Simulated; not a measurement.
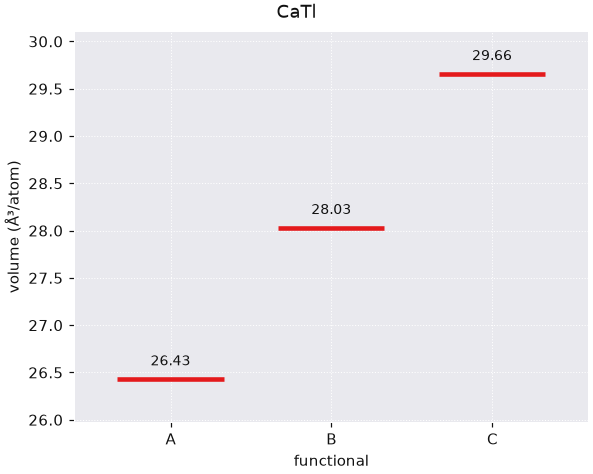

The picture above shows the volume by functional for CaTl, space group Pm-3m (No. 221). The labels are replaced by letters. In alphabetical order the cases are: LDA; PBE; PBE+D3(BJ).

The given structure:
```cif
data_structure
_symmetry_space_group_name_H-M 'P 1'
_symmetry_Int_Tables_number 1
_cell_length_a 3.8470
_cell_length_b 3.8470
_cell_length_c 3.8470
_cell_angle_alpha 90.000
_cell_angle_beta 90.000
_cell_angle_gamma 90.000
_cell_volume 56.93
loop_
_atom_site_label
_atom_site_type_symbol
_atom_site_fract_x
_atom_site_fract_y
_atom_site_fract_z
_atom_site_occupancy
Ca1 Ca 0.00000 0.00000 0.00000 1
Tl1 Tl 0.50000 0.50000 0.50000 1
```

Computed with an electronic-structure code: volume and cell lengths of one structure relaxed by several density functionals; plane waves with PAW datasets, Γ-centred k mesh. All runs: no spin polarisation.

occupations Gaussian; smearing width 0.1 eV.

The space group named is that of the starting cell.

> Which letter stands for which functional?

A: LDA (26.4 Å³/atom); B: PBE+D3(BJ) (28.0 Å³/atom); C: PBE (29.7 Å³/atom).

Time and hardware: 3 of the runs behind this (inputs of 2 atoms) needed 16 to 49 s of wall time each, on one thread of Arm Neoverse V2 or Intel Xeon at 2.5 GHz (Skylake/Cascade Lake). The hosts were shared with other jobs. The program was a development build.
